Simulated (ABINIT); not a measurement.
# Hubbard response calculation of EuN (part 2 of 2)

The same run, continued: EuN (Fm-3m, 2 atoms in the cell); Kohn-Sham DFT of a periodic cell, LDA-PZ, DFT+U, JTH PAW LDA v2.0, spin-polarised (ABINIT 10.8.3); cutoff 598.65 eV, 4×4×4 k-mesh, fermi-dirac of 0.05 eV, collinear spins. The structure derives from an entry of the Crystallography Open Database. Some settings of this run were made unusual or wrong on purpose.

Geometry of the input (Å; fractional positions):
```
0.0000  2.5070  2.5070
2.5070  0.0000  2.5070
2.5070  2.5070  0.0000
Eu 0.0000  0.0000  0.0000
N  0.5000  0.5000  0.5000
```

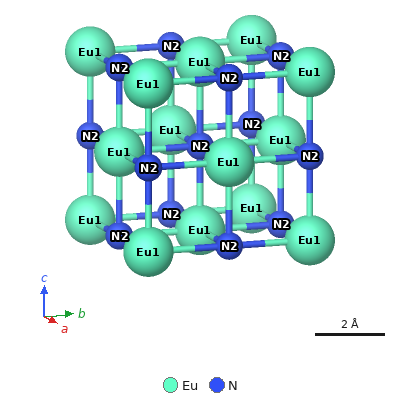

Figure 1. The input geometry (ball-and-stick view of the cell 4 times as large as that of the calculation, set on its symmetry axes, seen slightly off an axis; atoms are numbered from 1 in the order of the input). An atom can appear more than once, as a periodic image.

**Output, continued**
```
 ----iterations are completed or convergence reached----

 Mean square residual over all n,k,spin=   39.070E-09; max=  41.622E-08
 reduced coordinates (array xred) for    2 atoms
       0.000000000000      0.000000000000      0.000000000000
       0.500000000000      0.500000000000      0.500000000000
 rms dE/dt=  1.5484E-06; max dE/dt=  1.3216E-06; dE/dt below (all hartree)
    1      -0.000001860117     -0.000001583823     -0.000001983388
    2       0.000001321646      0.000001300881      0.000001021352

 cartesian coordinates (angstrom) at end:
    1      0.00000000000000     0.00000000000000     0.00000000000000
    2      2.50700000006937     2.50700000006937     2.50700000006937

 cartesian forces (hartree/bohr) at end:
    1      0.00000014288423     0.00000017423576     0.00000016156725
    2     -0.00000014288423    -0.00000017423576    -0.00000016156725
 frms,max,avg= 1.6008121E-07 1.7423576E-07   3.728E-08  6.425E-08 -7.421E-09 h/b

 cartesian forces (eV/Angstrom) at end:
    1      0.00000734740242     0.00000895956320     0.00000830812212
    2     -0.00000734740242    -0.00000895956320    -0.00000830812212
 frms,max,avg= 8.2317068E-06 8.9595632E-06   1.917E-06  3.304E-06 -3.816E-07 e/A
 length scales=  6.699898125347  6.699898125347  6.699898125347 bohr
              =  3.545433400900  3.545433400900  3.545433400900 angstroms
 Fermi (or HOMO) energy (hartree) =   0.12005   Average Vxc (hartree)=  -0.42509
 Magnetization (Bohr magneton)=  6.00002399E+00
 Total spin up =  1.40000120E+01   Total spin down =  7.99998800E+00
 Eigenvalues (hartree) for nkpt=  36  k points, SPIN UP:
 kpt#   1, nband= 20, wtk=  0.01563, kpt=  0.0000  0.0000  0.0000 (reduced coord)
  -1.37074   -0.56546   -0.56546   -0.56546   -0.33184    0.07045    0.07045    0.07045
   0.09837    0.11034    0.11034    0.11034    0.17126    0.17126    0.17126    0.23517
   0.23517    0.23517    0.26251    0.31640
      occupation numbers for kpt#   1
   1.00000    1.00000    1.00000    1.00000    1.00000    1.00000    1.00000    1.00000
   0.99999    0.99496    0.99496    0.99496    0.00000    0.00000    0.00000    0.00000
   0.00000    0.00000    0.00000    0.00000
 prteigrs : prtvol=0 or 1, do not print more k-points.

 Eigenvalues (hartree) for nkpt=  36  k points, SPIN DOWN:
 kpt#   1, nband= 20, wtk=  0.01563, kpt=  0.0000  0.0000  0.0000 (reduced coord)
  -1.27801   -0.49352   -0.49352   -0.49352   -0.34210    0.09991    0.09991    0.09991
   0.24230    0.26195    0.26195    0.26195    0.26746    0.26746    0.26746    0.27373
   0.28155    0.28156    0.28156    0.34689
      occupation numbers for kpt#   1
   1.00000    1.00000    1.00000    1.00000    1.00000    0.99998    0.99998    0.99998
   0.00000    0.00000    0.00000    0.00000    0.00000    0.00000    0.00000    0.00000
   0.00000    0.00000    0.00000    0.00000
 prteigrs : prtvol=0 or 1, do not print more k-points.

--- !EnergyTerms
iteration_state     : {dtset: 1, }
comment             : Components of total free energy in Hartree
kinetic             :  1.73301443877323E+01
hartree             :  2.04772207517294E+01
xc                  : -8.47753270472343E+00
Ewald energy        : -8.57459840081136E+01
psp_core            :  8.57865869179342E+00
local_psp           : -4.94437195451231E+01
PAW spherical_terms : -9.56308476137886E+00
internal            : -1.06844297188084E+02
'-kT*entropy'       : -1.00322201821815E-03
total_energy        : -1.06845300410102E+02
total_energy_eV     : -2.90740873802716E+03
...

--- !EnergyTermsDC
iteration_state     : {dtset: 1, }
comment             : '"Double-counting" decomposition of free energy'
band_energy         : -5.56081113317213E+00
Ewald energy        : -8.57459840081136E+01
psp_core            :  8.57865869179342E+00
xc_dc               : -1.81929812503468E+01
PAW spherical_terms : -5.94869825803904E+00
internal            : -1.06869815957878E+02
'-kT*entropy'       : -1.00322201821815E-03
total_energy_dc     : -1.06870819179896E+02
total_energy_dc_eV  : -2.90810313912856E+03
...

--- !EnergyTermsWithPAWCore
iteration_state     : {dtset: 1, }
comment             : 'Components of total free energy, including PAW core contributions'
Total energy        : -1.08915262861567E+04
Total energy DC     : -1.08915518049265E+04
Total energy (eV)   : -2.96373528580865E+05
Total energy DC (eV): -2.96374222981967E+05
...

 Cartesian components of stress tensor (hartree/bohr^3)
  sigma(1 1)=  2.59206283E-04  sigma(3 2)=  1.67496179E-08
  sigma(2 2)=  2.59200428E-04  sigma(3 1)=  1.06052731E-08
  sigma(3 3)=  2.59238525E-04  sigma(2 1)= -2.93364960E-09

-Cartesian components of stress tensor (GPa)         [Pressure= -7.6264E+00 GPa]
- sigma(1 1)=  7.62611214E+00  sigma(3 2)=  4.92790773E-04
- sigma(2 2)=  7.62593987E+00  sigma(3 1)=  3.12017908E-04
- sigma(3 3)=  7.62706073E+00  sigma(2 1)= -8.63109511E-05

================================================================================
== DATASET  2 ==================================================================

--- !DatasetInfo
iteration_state: {dtset: 2, }
dimensions: {natom: 2, nkpt: 36, mband: 20, nsppol: 2, nspinor: 1, nspden: 2, mpw: 1051, }
cutoff_energies: {ecut:  22.0, pawecutdg:  44.0, }
electrons: {nelect:   2.20000000E+01, charge:   0.00000000E+00, occopt:   3.00000000E+00, tsmear:   1.83746611E-03, }
meta: {optdriver: 0, ionmov: 0, optcell: 0, iscf: 17, paral_kgb: 0, }
...

 Real(R)+Recip(G) space primitive vectors, cartesian coordinates (Bohr,Bohr^-1):
 R(1)=  0.0000000  4.7375434  4.7375434  G(1)= -0.1055399  0.1055399  0.1055399
 R(2)=  4.7375434  0.0000000  4.7375434  G(2)=  0.1055399 -0.1055399  0.1055399
 R(3)=  4.7375434  4.7375434  0.0000000  G(3)=  0.1055399  0.1055399 -0.1055399
 Unit cell volume ucvol=  2.1266186E+02 bohr^3
 Angles (23,13,12)=  6.00000000E+01  6.00000000E+01  6.00000000E+01 degrees

 Coarse grid specifications (used for wave-functions):

 getcut: wavevector=  0.0000  0.0000  0.0000  ngfft=  30  30  30
         ecut(hartree)=     22.000   => boxcut(ratio)=   2.12304

 Fine grid specifications (used for densities):

 getcut: wavevector=  0.0000  0.0000  0.0000  ngfft=  45  45  45
         ecut(hartree)=     44.000   => boxcut(ratio)=   2.19934
--------------------------------------------------------------------------------

-inwffil : will read wavefunctions from disk file runi_DS2_WFK

 ******************************************
 DFT+U Method used: FLL
 ******************************************

================================================================================

--- !BeginCycle
iteration_state: {dtset: 2, }
solver: {iscf: 17, nstep: 75, nline: 4, wfoptalg: 10, }
tolerances: {tolvrs: 1.00E-03, }
...

     iter   Etot(hartree)      deltaE(h)  residm     nres2   difmagsph maxmagsph
 ETOT  1  -106.82494875144    -1.068E+02 7.696E-07 6.715E-02 6.182E+00 6.182E+00
 ETOT  2  -106.82519065231    -2.419E-04 8.136E-07 3.534E-01 6.701E-02 6.249E+00
 ETOT  3  -106.82488784582     3.028E-04 5.290E-04 1.935E-03 4.388E-02 6.205E+00
 ETOT  4  -106.82489493747    -7.092E-06 6.522E-07 8.204E-04 1.750E-03 6.203E+00

 At SCF step    4       nres2   =  8.20E-04 < tolvrs=  1.00E-03 =>converged.

 Cartesian components of stress tensor (hartree/bohr^3)
  sigma(1 1)=  2.47098851E-04  sigma(3 2)=  1.76909144E-08
  sigma(2 2)=  2.47077701E-04  sigma(3 1)=  1.55520504E-08
  sigma(3 3)=  2.47117641E-04  sigma(2 1)=  5.68739839E-09

--- !ResultsGS
iteration_state: {dtset: 2, }
comment   : Summary of ground state results
lattice_vectors:
- [  0.0000000,   4.7375434,   4.7375434, ]
- [  4.7375434,   0.0000000,   4.7375434, ]
- [  4.7375434,   4.7375434,   0.0000000, ]
lattice_lengths: [   6.69990,    6.69990,    6.69990, ]
lattice_angles: [ 60.000,  60.000,  60.000, ] # degrees, (23, 13, 12)
lattice_volume:   2.1266186E+02
convergence: {deltae: -7.092E-06, res2:  8.204E-04, residm:  6.522E-07, diffor: null, }
etotal    :  -1.06824895E+02
entropy   :   0.00000000E+00
fermie    :   1.21536834E-01
cartesian_stress_tensor: # hartree/bohr^3
- [  2.47098851E-04,   5.68739839E-09,   1.55520504E-08, ]
- [  5.68739839E-09,   2.47077701E-04,   1.76909144E-08, ]
- [  1.55520504E-08,   1.76909144E-08,   2.47117641E-04, ]
pressure_GPa:  -7.2699E+00
xred      :
- [  0.0000E+00,   0.0000E+00,   0.0000E+00, Eu]
- [  5.0000E-01,   5.0000E-01,   5.0000E-01,  N]
cartesian_forces: # hartree/bohr
- [ -9.18671159E-08,  -2.22875021E-07,  -4.61158473E-07, ]
- [  9.18671159E-08,   2.22875021E-07,   4.61158473E-07, ]
force_length_stats: {min:   5.20365236E-07, max:   5.20365236E-07, mean:   5.20365236E-07, }
...

 Integrated electronic and magnetization densities in atomic spheres:
 ------------------------------------------------------------------------------------------------------------
 Radius=ratsph(iatom), smearing ratsm=  0.0000. Diff(up-dn)=approximate z local magnetic moment.
    Atom    Radius    up_density   dn_density  Total(up+dn)  Diff(up-dn)
    1 Eu   2.52170    10.389207     4.185801     14.575008     6.203406
    2  N   1.20497     1.164444     1.374242      2.538687    -0.209798
 ------------------------------------------------------------------------------------------------------------
  Sum:                11.553651     5.560043     17.113695     5.993608
 Total magnetization (from the atomic spheres):                5.993608
 Total magnetization (exact up - dn):                          6.000031

 ---------- DFT+U DATA ---------------------------------------------------

 ====== For Atom     1, occupations for correlated orbitals. lpawu =   3

 Atom   1. Occ. for lpawu and for spin  1 =   6.16812
 Atom   1. Occ. for lpawu and for spin  2 =   0.07124
 => On atom   1,  local Mag. for lpawu is       -6.096879

 == Occupation matrix for correlated orbitals:

 Occupation matrix for spin  1
     0.85885    0.00000   -0.04116   -0.00000   -0.00000    0.00000    0.00000
     0.00000    0.95124    0.00000   -0.00000    0.00000   -0.00000   -0.00000
    -0.04116    0.00000    0.88011    0.00000    0.00000   -0.00000    0.00000
    -0.00000   -0.00000    0.00000    0.82698    0.00000   -0.00000   -0.00000
    -0.00000    0.00000    0.00000    0.00000    0.88011    0.00000    0.04116
     0.00000   -0.00000   -0.00000   -0.00000    0.00000    0.91199    0.00000
     0.00000   -0.00000    0.00000   -0.00000    0.04116    0.00000    0.85885

 Occupation matrix for spin  2
     0.01332    0.00000    0.00588    0.00000   -0.00000   -0.00000    0.00000
     0.00000    0.00040    0.00000    0.00000    0.00000    0.00000   -0.00000
     0.00588    0.00000    0.01029    0.00000   -0.00000    0.00000    0.00000
     0.00000    0.00000    0.00000    0.01787    0.00000    0.00000   -0.00000
    -0.00000    0.00000   -0.00000    0.00000    0.01029   -0.00000   -0.00588
    -0.00000    0.00000    0.00000    0.00000   -0.00000    0.00574   -0.00000
     0.00000   -0.00000    0.00000   -0.00000   -0.00588   -0.00000    0.01332

 ---------- calculate U, (J) start ----------

 All pawujat  ok and equal to   1
 macro_uj=1 and nspden=2: standard determination of Hubbard U-parameter

*********************************************************************
************************  Linear Response U  ************************

 Info printed for perturbed atom:    1

  Perturbations           Occupations
 --------------- -----------------------------
    alpha [eV]     Unscreened      Screened
 --------------- -----------------------------
   0.0000000000   6.2483215399   6.2483215399
   0.1000000000   6.2302118147   6.2393567384

                    Scalar response functions:
                    Chi0 [eV^-1]:     -0.40244
                    Chi [eV^-1]:      -0.08965

 The scalar U from the two-point regression scheme is   8.66988 eV.
*********************************************************************
*********************************************************************
Note: For more reliable linear regressions of the response
matrices, it is advised that you have more than two points.
See the LRUJ protocol for more information.

 URES      ii    nat       r_max    U(J)[eV]   U_ASA[eV]   U_inf[eV]
 URES       1      1     0.00000     2.16747     2.12531     2.09825
 URES       2      8     9.47510     7.59953     7.45171     7.35682
 URES       3     27    11.60460     8.34919     8.18679     8.08254
 URES       4     64    18.95020     8.53445     8.36845     8.26188
 URES       5    125    20.09970     8.60053     8.43324     8.32585
 URES       6    216    28.42530     8.62975     8.46189     8.35414

 ---------- calculate U, (J) end --------------

================================================================================

 ----iterations are completed or convergence reached----

 Mean square residual over all n,k,spin=   58.691E-09; max=  65.220E-08
 reduced coordinates (array xred) for    2 atoms
       0.000000000000      0.000000000000      0.000000000000
       0.500000000000      0.500000000000      0.500000000000
 rms dE/dt=  2.8178E-06; max dE/dt=  2.1237E-06; dE/dt below (all hartree)
    1       0.000002123656      0.000001206952      0.000000498386
    2      -0.000004357620     -0.000004033014     -0.000002483823

 cartesian coordinates (angstrom) at end:
    1      0.00000000000000     0.00000000000000     0.00000000000000
    2      2.50700000006937     2.50700000006937     2.50700000006937

 cartesian forces (hartree/bohr) at end:
    1     -0.00000009186712    -0.00000022287502    -0.00000046115847
    2      0.00000009186712     0.00000022287502     0.00000046115847
 frms,max,avg= 3.0043301E-07 4.6115847E-07   1.360E-07  7.353E-08  1.622E-07 h/b

 cartesian forces (eV/Angstrom) at end:
    1     -0.00000472399704    -0.00001146069436    -0.00002371372214
    2      0.00000472399704     0.00001146069436     0.00002371372214
 frms,max,avg= 1.5448886E-05 2.3713722E-05   6.994E-06  3.781E-06  8.343E-06 e/A
 length scales=  6.699898125347  6.699898125347  6.699898125347 bohr
              =  3.545433400900  3.545433400900  3.545433400900 angstroms
 Fermi (or HOMO) energy (hartree) =   0.12154   Average Vxc (hartree)=  -0.42522
 Magnetization (Bohr magneton)=  6.00001478E+00
 Total spin up =  1.40000074E+01   Total spin down =  7.99999261E+00
 Eigenvalues (hartree) for nkpt=  36  k points, SPIN UP:
 kpt#   1, nband= 20, wtk=  0.01563, kpt=  0.0000  0.0000  0.0000 (reduced coord)
  -1.37334   -0.56753   -0.56753   -0.56753   -0.33159    0.07208    0.07208    0.07208
   0.10045    0.11236    0.11236    0.11236    0.17210    0.17211    0.17211    0.23451
   0.23451    0.23451    0.26237    0.31554
      occupation numbers for kpt#   1
   1.00000    1.00000    1.00000    1.00000    1.00000    1.00000    1.00000    1.00000
   0.99999    0.99327    0.99327    0.99327    0.00000    0.00000    0.00000    0.00000
   0.00000    0.00000    0.00000    0.00000
 prteigrs : prtvol=0 or 1, do not print more k-points.

 Eigenvalues (hartree) for nkpt=  36  k points, SPIN DOWN:
 kpt#   1, nband= 20, wtk=  0.01563, kpt=  0.0000  0.0000  0.0000 (reduced coord)
  -1.28049   -0.49552   -0.49552   -0.49552   -0.34169    0.10081    0.10081    0.10081
   0.24432    0.26145    0.26145    0.26146    0.26936    0.26936    0.26936    0.27375
   0.28314    0.28314    0.28314    0.34616
      occupation numbers for kpt#   1
   1.00000    1.00000    1.00000    1.00000    1.00000    0.99999    0.99999    0.99999
   0.00000    0.00000    0.00000    0.00000    0.00000    0.00000    0.00000    0.00000
   0.00000    0.00000    0.00000    0.00000
 prteigrs : prtvol=0 or 1, do not print more k-points.

--- !EnergyTerms
iteration_state     : {dtset: 2, }
comment             : Components of total free energy in Hartree
kinetic             :  1.73386083331645E+01
hartree             :  2.04547438546223E+01
xc                  : -8.48357316766392E+00
Ewald energy        : -8.57459840081136E+01
psp_core            :  8.57865869179342E+00
local_psp           : -4.94180736008574E+01
PAW spherical_terms : -9.56716652668434E+00
internal            : -1.06842786423739E+02
'-kT*entropy'       : -1.06722658421308E-03
total_energy        : -1.06843853650323E+02
total_energy_eV     : -2.90736936968801E+03
...

--- !EnergyTermsDC
iteration_state     : {dtset: 2, }
comment             : '"Double-counting" decomposition of free energy'
band_energy         : -5.56259343076665E+00
Ewald energy        : -8.57459840081136E+01
psp_core            :  8.57865869179342E+00
xc_dc               : -1.81686126732305E+01
PAW spherical_terms : -5.92529629057078E+00
internal            : -1.06823827710888E+02
'-kT*entropy'       : -1.06722658421308E-03
total_energy_dc     : -1.06824894937472E+02
total_energy_dc_eV  : -2.90685347682990E+03
...

--- !EnergyTermsWithPAWCore
iteration_state     : {dtset: 2, }
comment             : 'Components of total free energy, including PAW core contributions'
Total energy        : -1.08915248393969E+04
Total energy DC     : -1.08915058806841E+04
Total energy (eV)   : -2.96373489212526E+05
Total energy DC (eV): -2.96372973319668E+05
...

 Cartesian components of stress tensor (hartree/bohr^3)
  sigma(1 1)=  2.47098851E-04  sigma(3 2)=  1.76909144E-08
  sigma(2 2)=  2.47077701E-04  sigma(3 1)=  1.55520504E-08
  sigma(3 3)=  2.47117641E-04  sigma(2 1)=  5.68739839E-09

-Cartesian components of stress tensor (GPa)         [Pressure= -7.2699E+00 GPa]
- sigma(1 1)=  7.26989920E+00  sigma(3 2)=  5.20484670E-04
- sigma(2 2)=  7.26927694E+00  sigma(3 1)=  4.57557119E-04
- sigma(3 3)=  7.27045200E+00  sigma(2 1)=  1.67329038E-04

== END DATASET(S) ==============================================================
================================================================================

 -outvars: echo values of variables after computation  --------
            acell      6.6998981253E+00  6.6998981253E+00  6.6998981253E+00 Bohr
           etotal1    -1.0687081918E+02
           etotal2    -1.0682489494E+02
            fcart1     1.4288422804E-07  1.7423576355E-07  1.6156725163E-07
                      -1.4288422804E-07 -1.7423576355E-07 -1.6156725163E-07
            fcart2    -9.1867115894E-08 -2.2287502075E-07 -4.6115847309E-07
                       9.1867115894E-08  2.2287502075E-07  4.6115847309E-07
            rprim      0.0000000000E+00  7.0710678120E-01  7.0710678120E-01
                       7.0710678120E-01  0.0000000000E+00  7.0710678120E-01
                       7.0710678120E-01  7.0710678120E-01  0.0000000000E+00
           strten1     2.5920628301E-04  2.5920042783E-04  2.5923852507E-04
                       1.6749617930E-08  1.0605273144E-08 -2.9336496012E-09
           strten2     2.4709885131E-04  2.4707770103E-04  2.4711764065E-04
                       1.7690914354E-08  1.5552050362E-08  5.6873983861E-09
           xangst      0.0000000000E+00  0.0000000000E+00  0.0000000000E+00
                       2.5070000001E+00  2.5070000001E+00  2.5070000001E+00
             xred      0.0000000000E+00  0.0000000000E+00  0.0000000000E+00
                       5.0000000000E-01  5.0000000000E-01  5.0000000000E-01
 Calculation completed.
```

**File lruj.log**
```
.Version 10.8.3 of LRUJ
--------------------------------------------------------|---------------------------------------
 Linear:        -0.3701099    -0.0722696    11.1351751  |    0.0018665    0.0010033    0.1925873
*************************************************************************************************
*************************************************************************************************
```

**What the run reported**

- outcome: converged
- space group (tolerance 0.01 Å): Fm-3m (225)
- electrons treated: 22
- free energy: −2907.4778 eV
- Fermi energy: 3.295 eV
- gap on the k-point mesh: none (metallic)
- net moment of the cell: 6.00 μB
- pressure: −6.85 GPa
- largest force (length of the vector): under 0.001 eV/Å
- wall time: 2.8 min
- peak memory: 0.17 GiB

**What went wrong**

Some settings of this run were drawn to be unusual or wrong (tolvrs set to 0.001 (from 1e-09)). It converged; results that depend on the unusual settings are not reference values. Points of doubt noted for this run: cell small for linear response.

Hardware: one thread of Arm Neoverse V2. The host was shared with other jobs.
